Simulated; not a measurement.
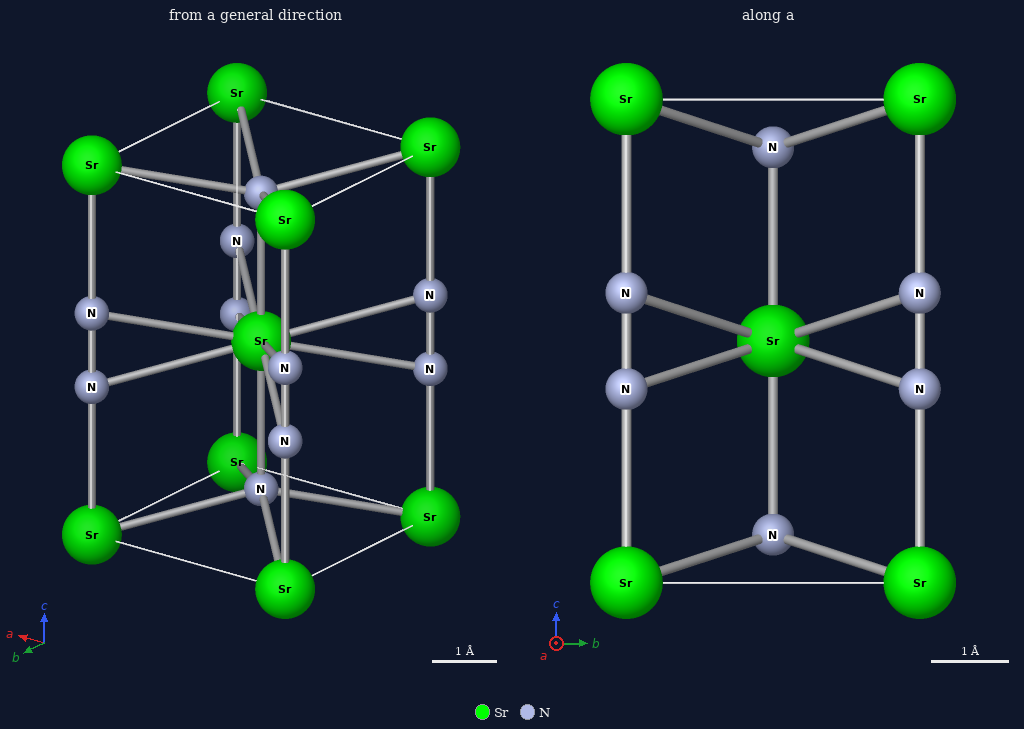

Ball-and-stick representation of a periodic structure, projected from a general direction and along the a axis. The wireframe shows the conventional unit cell.

Cell parameters: a = 3.81 Å, b = 3.81 Å, c = 6.28 Å, α = 90.00°, β = 90.00°, γ = 90.00°.

Bonds shown: N–N up to 1.65 Å, N–Sr up to 3.17 Å (cut-off distances).

### Which compound is drawn?

SrN$_{2}$. The cell holds 2 Sr, 4 N, counting shared atoms by their share.

### What space-group symmetry does the structure have?

I4/mmm (No. 139), with Sr on 2a and N on 4e.

### What does the coordination shell of Sr look like?

Ten N at about 2.5 to 2.8 Å.

Starting structure: a structure as deposited in the Crystallography Open Database. The atoms were relaxed in a fixed cell with the program, DFT PBE, scalar-relativistic, plane waves, PAW.

Timing: the PBE relaxation behind this (3 atoms in its input) took 2.5 min on one thread of Intel Xeon at 2.5 GHz (Skylake/Cascade Lake), with a peak memory of 0.51 GiB. The host was shared with other jobs. The program was a development build.
